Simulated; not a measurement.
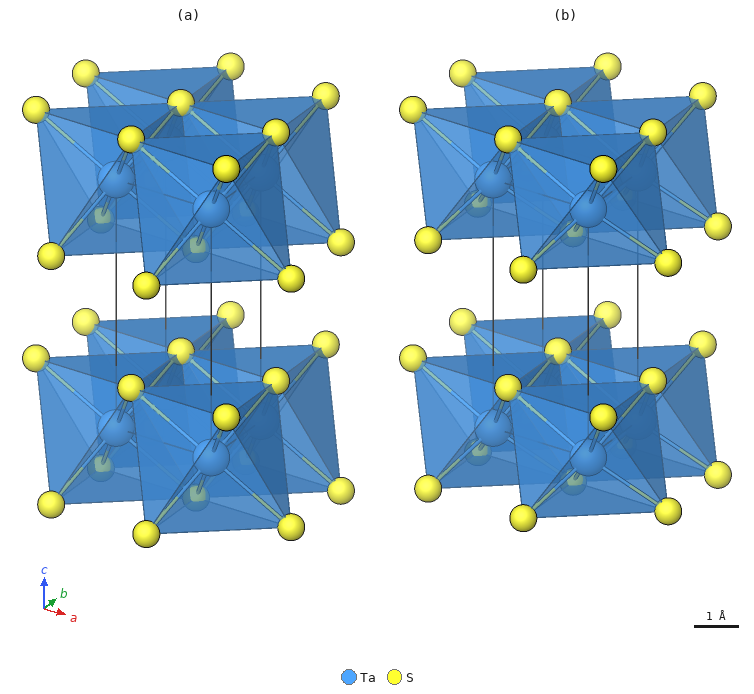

Left: a symmetric starting cell of TaS2. Right: the same structure after one change, at the same scale. The picture is a polyhedral view of the cell of the calculation, seen slightly off an axis.

Level of theory: DFT PBEsol, scalar-relativistic, plane waves, PAW. Set-up: plane-wave cutoff 420 eV; k-point mesh 12 × 12 × 6; occupations gaussian; smearing width 0.1 eV; no spin polarisation.

What distinguishes the right structure from the left one?

A single atom, S, is moved by 0.38 Å along +c. No relaxation follows. The starting cell wasn't computed here and needn't be at equilibrium, so pressure and forces aren't due to the change alone.

What does the change do?

The pressure is 27.6 GPa (not all of it need come from the change, since the unchanged cell can be under pressure at this level too). The principal stresses (compression positive) are 30.4 GPa along c and 26.2 GPa across it. The largest force is 7.3 eV/Å, on an S atom. The forces mostly point back along the displacements (cosine −0.79). Near-neighbour distances before and after: S–Ta 2.426 → 2.220 to 2.426 Å. The space group (tolerance 0.01 Å) goes from P-3m1 (No. 164) to P3m1 (No. 156).

Timing: the PBEsol single point behind this (3 atoms in its input) needed 21 s of wall time on one thread (processor not recorded). Launch command: `dft run input.yaml --threads 1 --pin off --max-ram 1331MiB --backend cpu --events-out ev --progress --plain --runs-dir out`. The program was a development build.
